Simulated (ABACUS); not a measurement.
HgS: geometry relaxation (part 1 of 2)

System: HgS (2 atoms in the cell).
Method: Kohn-Sham DFT of a periodic cell, PBE, SPMS ONCV 1.0 PBE, no spin polarisation (ABACUS 3.10.1).

The structure derives from a Materials Project entry.

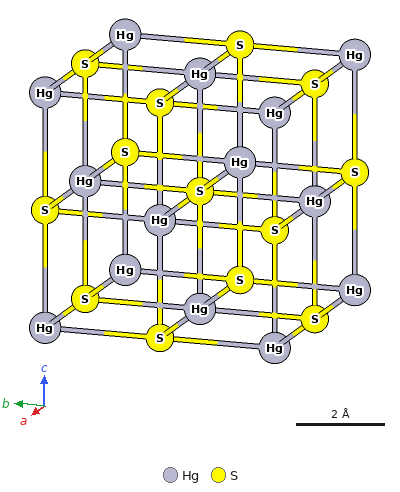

Fig. 1: The input geometry (ball-and-stick view of the cell 4 times as large as that of the calculation, set on its symmetry axes, seen at an oblique angle). Near neighbours in the crystal (not all of them lie inside the picture): Hg has 6 S at 2.79 Å; S has 6 Hg at 2.79 Å.

Input file
```
INPUT_PARAMETERS
suffix              HgS
calculation         cell-relax
basis_type          lcao
pseudo_dir          ./
orbital_dir         ./
symmetry            1
dft_functional      pbe
ecutwfc             100
pseudo_rcut         10
nspin               1
nbands              14
ks_solver           genelpa
smearing_method     fd
smearing_sigma      0.00367493
scf_thr             1e-07
scf_nmax            100
mixing_type         broyden
mixing_beta         0.7
cal_force           1
cal_stress          1
out_mul             1
relax_nmax          60
force_thr_ev        0.01
relax_method        cg
out_stru            1
stress_thr          1
```

File STRU
```
ATOMIC_SPECIES
Hg 200.5920 80_Hg_20_1.9_2.5_pbe_n_v1.0.upf
S 32.0600 16_S_6_1.8_1.9_pbe_n_v1.0.upf

NUMERICAL_ORBITAL
Hg_confined-atom_7au_2s1p1d.orb
S_confined-atom_7au_1s1p.orb

LATTICE_CONSTANT
7.4582533622

LATTICE_VECTORS
0.0000000000 0.7071067812 0.7071067812
0.7071067812 0.0000000000 0.7071067812
0.7071067812 0.7071067812 0.0000000000

ATOMIC_POSITIONS
Cartesian

Hg
0.0
1
0.0000000000 0.0000000000 0.0000000000 1 1 1

S
0.0
1
0.7071067812 0.7071067812 0.7071067812 1 1 1
```

File KPT
```
K_POINTS
0
Gamma
7 7 7 0 0 0
```

Hardware: 4 threads of Intel Xeon (Sapphire Rapids), 16 GiB of memory available, shared host.

Command:
```bash
OMP_NUM_THREADS=1 mpirun -np 4 abacus > log
```

The program's output
```
ABACUS v3.10.1

               Atomic-orbital Based Ab-initio Computation at UStc

 ------------------------------------------------------------------------------------

 READING GENERAL INFORMATION
                           global_out_dir = OUT.HgS/
                           global_in_card = INPUT
                               pseudo_dir = ./
                              orbital_dir = ./
                                    DSIZE = 4
                                    GSIZE = 1

 READING UNITCELL INFORMATION
                                    ntype = 2
                  lattice constant (Bohr) = 7.45825
              lattice constant (Angstrom) = 3.94674

 READING ATOM TYPE 1
                               atom label = Hg
                      L=0, number of zeta = 2
                      L=1, number of zeta = 1
                      L=2, number of zeta = 1
             number of atom for this type = 1

 READING ATOM TYPE 2
                               atom label = S
                      L=0, number of zeta = 1
                      L=1, number of zeta = 1
             number of atom for this type = 1

                        TOTAL ATOM NUMBER = 2
CARTESIAN COORDINATES ( UNIT =       7.458253362200 Bohr ).
    atom                   x                   y                   z     mag                  vx                  vy                  vz
tauc_Hg1            0.0000000000        0.0000000000        0.0000000000  0.0000        0.0000000000        0.0000000000        0.0000000000
tauc_S1            0.7071067812        0.7071067812        0.7071067812  0.0000        0.0000000000        0.0000000000        0.0000000000

                          Volume (Bohr^3) = 293.357
                             Volume (A^3) = 43.471

 Lattice vectors: (Cartesian coordinate: in unit of a_0)
                   +0           +0.707107           +0.707107
            +0.707107                  +0           +0.707107
            +0.707107           +0.707107                  +0
 Reciprocal vectors: (Cartesian coordinate: in unit of 2 pi/a_0)
            -0.707107           +0.707107           +0.707107
            +0.707107           -0.707107           +0.707107
            +0.707107           +0.707107           -0.707107
 The esolver type has been set to : ksdft_lcao

                PAO radial cut off (Bohr) = 10

 Read in pseudopotential file is 80_Hg_20_1.9_2.5_pbe_n_v1.0.upf
                     pseudopotential type = NC
          exchange-correlation functional = PBE
                 nonlocal core correction = 1
                        valence electrons = 20
                                     lmax = 3
                           number of zeta = 4
                     number of projectors = 7
                           L of projector = 0
                           L of projector = 0
                           L of projector = 1
                           L of projector = 1
                           L of projector = 2
                           L of projector = 2
                           L of projector = 3
                PAO radial cut off (Bohr) = 10

 Read in pseudopotential file is 16_S_6_1.8_1.9_pbe_n_v1.0.upf
                     pseudopotential type = NC
          exchange-correlation functional = PBE
                 nonlocal core correction = 1
                        valence electrons = 6
                                     lmax = 2
                           number of zeta = 2
                     number of projectors = 6
                           L of projector = 0
                           L of projector = 0
                           L of projector = 1
                           L of projector = 1
                           L of projector = 2
                           L of projector = 2
     initial pseudo atomic orbital number = 14

 SETUP THE ELECTRONS NUMBER
            electron number of element Hg = 20
      total electron number of element Hg = 20
             electron number of element S = 6
       total electron number of element S = 6
            AUTOSET number of electrons:  = 26
                           occupied bands = 13
                                   NLOCAL = 14
                                   NBANDS = 14
                                   NBANDS = 14
                                   NLOCAL = 14

%%%%%%%%%%%%%%%%%%%%%%%%%%%%%%%%%%%%%%%%%%%%%%%%%%%%%%%%%%%%%%%%%%%%%%%%%%%%%%%%%%%%%%%%%%%%%%%%%%%%%%%%%%
 Warning: the number of valence electrons in pseudopotential > 12 for Hg: [Xe] 4f14 5d10 6s2
 Pseudopotentials with additional electrons can yield (more) accurate outcomes, but may be less efficient.
 If you're confident that your chosen pseudopotential is appropriate, you can safely ignore this warning.
%%%%%%%%%%%%%%%%%%%%%%%%%%%%%%%%%%%%%%%%%%%%%%%%%%%%%%%%%%%%%%%%%%%%%%%%%%%%%%%%%%%%%%%%%%%%%%%%%%%%%%%%%%

 SETUP THE PLANE WAVE BASIS
 energy cutoff for charge/potential (unit:Ry) = 400
            fft grid for charge/potential = [ 48, 48, 48 ]
                        fft grid division = [ 4, 4, 4 ]
        big fft grid for charge/potential = [ 12, 12, 12 ]
                                     nbxx = 432
                                     nrxx = 27648

 SETUP PLANE WAVES FOR CHARGE/POTENTIAL
                    number of plane waves = 39597
                         number of sticks = 1531

 PARALLEL PW FOR CHARGE/POTENTIAL
     PROC   COLUMNS(POT)             PW
        1            382           9899
        2            383           9898
        3            383           9900
        4            383           9900
 --------------- sum -------------------
        4           1531          39597
                            number of |g| = 377
                                  max |g| = 562
                                  min |g| = 1.5

----------- Double Check Mixing Parameters Begin ------------
mixing_type: broyden
mixing_beta: 0.7
mixing_gg0: 1
mixing_gg0_min: 0.1
mixing_ndim: 8
----------- Double Check Mixing Parameters End ------------

 LATTICE VECTORS: (CARTESIAN COORDINATE: IN UNIT OF A0)
                   +0           +0.707107           +0.707107
            +0.707107                  +0           +0.707107
            +0.707107           +0.707107                  +0
                       right hand lattice = 1
                                   NORM_A = 1
                                   NORM_B = 1
                                   NORM_C = 1
                           ALPHA (DEGREE) = 60
                           BETA  (DEGREE) = 60
                           GAMMA (DEGREE) = 60

 The lattice vectors have been changed (STRU_SIMPLE.cif)

(for optimal symmetric configuration:)
                             BRAVAIS TYPE = 3
                     BRAVAIS LATTICE NAME = 03. Cubic F (face-centered)
                                    ibrav = 3
                                    IBRAV = 3
                                  BRAVAIS = FACE CENTERED CUBIC
                       LATTICE CONSTANT A = 1.41421
Original cell was already a primitive cell.
                        ROTATION MATRICES = 48
              PURE POINT GROUP OPERATIONS = 48
                   SPACE GROUP OPERATIONS = 48
                              POINT GROUP = O_h
               POINT GROUP IN SPACE GROUP = O_h

 SETUP K-POINTS
                                    nspin = 1
                   Input type of k points = Monkhorst-Pack(Gamma)
                                   nkstot = 343
                       right hand lattice = 1
(for reciprocal lattice: )
                             BRAVAIS TYPE = 2
                     BRAVAIS LATTICE NAME = 02. Cubic I (body-centered)
                                    ibrav = 2
                       right hand lattice = 1
(for k-lattice: )
                             BRAVAIS TYPE = 2
                     BRAVAIS LATTICE NAME = 02. Cubic I (body-centered)
                                    ibrav = 2
                       right hand lattice = 1
                        ROTATION MATRICES = 48
                               nkstot_ibz = 20
K-POINTS REDUCTION ACCORDING TO SYMMETRY
     IBZ    DIRECT_X    DIRECT_Y    DIRECT_Z  WEIGHT  ibz2bz
       1  0.00000000  0.00000000  0.00000000  0.0029       0
       2  0.14285714  0.14285714  0.14285714  0.0233       1
       3  0.28571429  0.28571429  0.28571429  0.0233       2
       4  0.42857143  0.42857143  0.42857143  0.0233       3
       5  0.14285714  0.14285714  0.00000000  0.0175       8
       6  0.28571429  0.14285714  0.28571429  0.0700       9
       7  0.42857143  0.28571429  0.42857143  0.0700      10
       8 -0.42857143  0.42857143  0.42857143  0.0700      11
       9  0.42857143  0.28571429  0.28571429  0.0700      12
      10  0.28571429  0.14285714  0.14285714  0.0350      13
      11  0.28571429  0.28571429  0.00000000  0.0175      16
      12  0.42857143  0.42857143  0.14285714  0.0700      17
      13 -0.28571429  0.42857143  0.42857143  0.0700      18
      14 -0.42857143  0.28571429  0.28571429  0.0350      19
      15  0.42857143  0.42857143  0.00000000  0.0175      24
      16 -0.14285714  0.42857143  0.42857143  0.0350      25
      17  0.42857143  0.28571429  0.14285714  0.0700      66
      18 -0.42857143  0.42857143  0.28571429  0.1399      67
      19 -0.42857143  0.42857143  0.14285714  0.0700      74
      20 -0.28571429  0.42857143  0.28571429  0.0700      75

                               nkstot now = 20
[... K-POINTS DIRECT COORDINATES: 20 rows ...]

           k-point number in this process = 20
       minimum distributed K point number = 20
[... stars of the k points ...]

[... K-POINTS CARTESIAN COORDINATES: 20 rows ...]

[... K-POINTS DIRECT COORDINATES: 20 rows ...]

 SETUP PLANE WAVES FOR WAVE FUNCTIONS
     energy cutoff for wavefunc (unit:Ry) = 100
              fft grid for wave functions = [ 48, 48, 48 ]
                    number of plane waves = 6303
                         number of sticks = 451

 PARALLEL PW FOR WAVE FUNCTIONS
     PROC   COLUMNS(POT)             PW
        1            112           1576
        2            112           1576
        3            114           1575
        4            113           1576
 --------------- sum -------------------
        4            451           6303

 SET NONLOCAL PSEUDOPOTENTIAL PROJECTORS
 SET NONLOCAL PSEUDOPOTENTIAL PROJECTORS
 max number of nonlocal projetors among all species is 7

 -------------------------------------------
 STEP OF RELAXATION : 1
 -------------------------------------------

 SETUP SEARCHING RADIUS FOR PROGRAM TO SEARCH ADJACENT ATOMS
                  longest orb rcut (Bohr) = 7
   longest nonlocal projector rcut (Bohr) = 2.54
                     search radius (Bohr) = 19.1
              searching radius is (Bohr)) = 19.1
         searching radius unit is (Bohr)) = 7.46
                         PeriodicBoundary = 1
                        Radius(unit:lat0) = 2.56
                                   glayer = [ 5, 5, 5 ]
                             glayer_minus = [ 4, 4, 4 ]

Find the coordinate range of the input atom(unit:lat0).
                                  min_tau = [ -5.66, -5.66, -5.66 ]
                                  max_tau = [ 6.36, 6.36, 6.36 ]
                                BoxNumber = [ 9, 9, 9 ]

 SETUP EXTENDED REAL SPACE GRID FOR GRID INTEGRATION
                          real space grid = [ 48, 48, 48 ]
                 big cell numbers in grid = [ 12, 12, 12 ]
             meshcell numbers in big cell = [ 4, 4, 4 ]
                        extended fft grid = [ 14, 14, 14 ]
                dimension of extened grid = [ 41, 41, 41 ]
                            UnitCellTotal = 125
              Atom number in sub-FFT-grid = 2
    Local orbitals number in sub-FFT-grid = 14
                                ParaV.nnr = 2867
                                 init_chg = atomic

 LCAO ALGORITHM --------------- ION=   1  ELEC=   1--------------------------------

 Density error is 0.0687563584788
----------------------------------------------------------
     Energy           Rydberg                 eV
----------------------------------------------------------
 E_KohnSham     -348.6080045616      -4743.0552304479
 E_Harris       -351.2768630624      -4779.3669132144
 E_Fermi        0.7454320528         10.1421233893
----------------------------------------------------------

 LCAO ALGORITHM --------------- ION=   1  ELEC=   2--------------------------------

 Density error is 0.00732211257422
----------------------------------------------------------
     Energy           Rydberg                 eV
----------------------------------------------------------
 E_KohnSham     -348.6429311226      -4743.5304306884
 E_Harris       -348.5997717600      -4742.9432174354
 E_Fermi        0.8480082181         11.5377437175
----------------------------------------------------------

 LCAO ALGORITHM --------------- ION=   1  ELEC=   3--------------------------------

 Density error is 0.00182322908672
----------------------------------------------------------
     Energy           Rydberg                 eV
----------------------------------------------------------
 E_KohnSham     -348.6431186538      -4743.5329821817
 E_Harris       -348.5498407881      -4742.2638717104
 E_Fermi        0.8627285050         11.7380234954
----------------------------------------------------------

 LCAO ALGORITHM --------------- ION=   1  ELEC=   4--------------------------------

 Density error is 0.000236399935051
----------------------------------------------------------
     Energy           Rydberg                 eV
----------------------------------------------------------
 E_KohnSham     -348.6431216291      -4743.5330226622
 E_Harris       -348.6300811728      -4743.3555981529
 E_Fermi        0.8667472444         11.7927012501
----------------------------------------------------------

 LCAO ALGORITHM --------------- ION=   1  ELEC=   5--------------------------------

 Density error is 5.9102214773e-05
----------------------------------------------------------
     Energy           Rydberg                 eV
----------------------------------------------------------
 E_KohnSham     -348.6431220676      -4743.5330286285
 E_Harris       -348.6444635961      -4743.5512810603
 E_Fermi        0.8663221845         11.7869180134
----------------------------------------------------------

 LCAO ALGORITHM --------------- ION=   1  ELEC=   6--------------------------------

 Density error is 1.33271621658e-06
----------------------------------------------------------
     Energy           Rydberg                 eV
----------------------------------------------------------
 E_KohnSham     -348.6431220911      -4743.5330289486
 E_Harris       -348.6431257052      -4743.5330781206
 E_Fermi        0.8664589051         11.7887781925
----------------------------------------------------------

 LCAO ALGORITHM --------------- ION=   1  ELEC=   7--------------------------------

 Density error is 4.15437710221e-07
----------------------------------------------------------
     Energy           Rydberg                 eV
----------------------------------------------------------
 E_KohnSham     -348.6431220911      -4743.5330289481
 E_Harris       -348.6431062804      -4743.5328138328
 E_Fermi        0.8664582693         11.7887695422
----------------------------------------------------------
```
